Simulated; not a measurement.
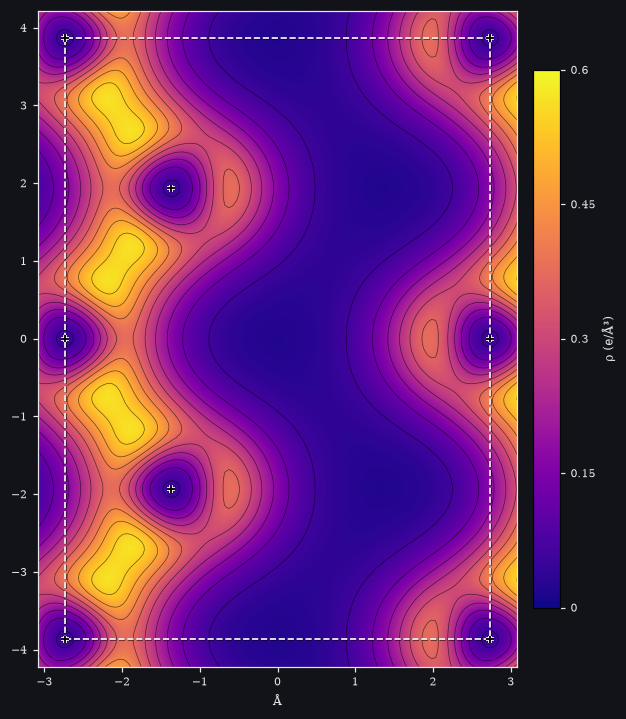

The valence charge density (pseudo) on a plane through atoms (crosses mark nuclei in the plane).

Computed with DFT PBE, scalar-relativistic, plane waves, PAW.

Candidates:
A. Si, a = 5.47 Å, b = 5.47 Å, c = 5.47 Å, α = 90.00°, β = 90.00°, γ = 90.00°. Space group Fd-3m; a cell that goes back to a database of computed crystals (as listed there, or changed since), not necessarily the ambient phase.
B. Mo, a = 6.70 Å, b = 6.70 Å, c = 2.73 Å, α = 40.01°, β = 127.79°, γ = 120.00°. Space group Immm; a cell that goes back to a database of computed crystals (as listed there, or changed since), not necessarily the ambient phase; computed pressure about 6 GPa in this cell; computed without spin polarisation.

**Which candidate gave the map?**

Candidate A: Si on the (101) plane of the conventional cell, which holds Si. Si–Si (2.37 Å): ρ at the midpoint is about 0.56 e/Å³.

Timing: of two timed runs behind this (PBE cell relaxation; inputs of 2 to 4 atoms), the shorter needed 2.1 s of wall time and the longer 53 s, on 4 to 8 threads of AMD EPYC (Zen 3) or Arm Neoverse N1. The hosts were shared, and the program was a development build.
